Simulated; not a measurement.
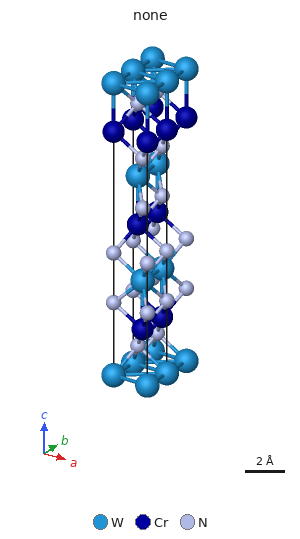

Crystalline CrWN$_{2}$ (set up in R3m), relaxed (cell and atoms) with several dispersion corrections. The picture shows the result with none. Style: ball-and-stick. Shown: the conventional cell (3 times the calculation's cell), repeated 1 × 2 × 1 with one cell outlined, slightly off an axis. Lengths and directions refer to the drawn axes.

Computed with an electronic-structure code: PBEsol, built-in PAW. Set-up: plane-wave cutoff 420 eV; k-point mesh 11 × 11 × 11; occupations fermi-dirac; smearing width 0.05 eV; collinear spin; cell and atoms relaxed; force threshold 0.01 eV/Å.

```
dispersion correction  volume (Å³/atom)  a (Å)   c (Å)
                 none             9.069  2.822  15.776
               D3(BJ)             8.907  2.805  15.685
           D3(BJ)-ATM             8.946  2.809  15.707
                   D4                 ?      ?       ?
```

Q: One row is withheld. What does the calculation give there?

A: With D4 the volume falls between D3(BJ)-ATM (8.946) and none (9.069). The calculation gives 8.958 Å³/atom (a = 2.811 Å, c = 15.707 Å). In order of volume: D3(BJ) < D3(BJ)-ATM < D4 < none; the spread is 1.8 %.

Each member starts from this one structure; whether another phase lies lower wasn't checked.

Limits of the set-up: only the magnetic order of this start and cell was tried (total moment 0.0 μB per cell).

Time and hardware: 4 timed runs behind this (inputs of 4 atoms) took 70 to 97 s of wall time each, on 2 threads of AMD EPYC 9R45 (Zen 5). For example: PBEsol+D3(BJ) cell relaxation, 70 s; PBEsol+D4 cell relaxation, 82 s; PBEsol cell relaxation, 97 s. This isn't a like-for-like benchmark. The hosts were shared with other jobs. The program was a development build.
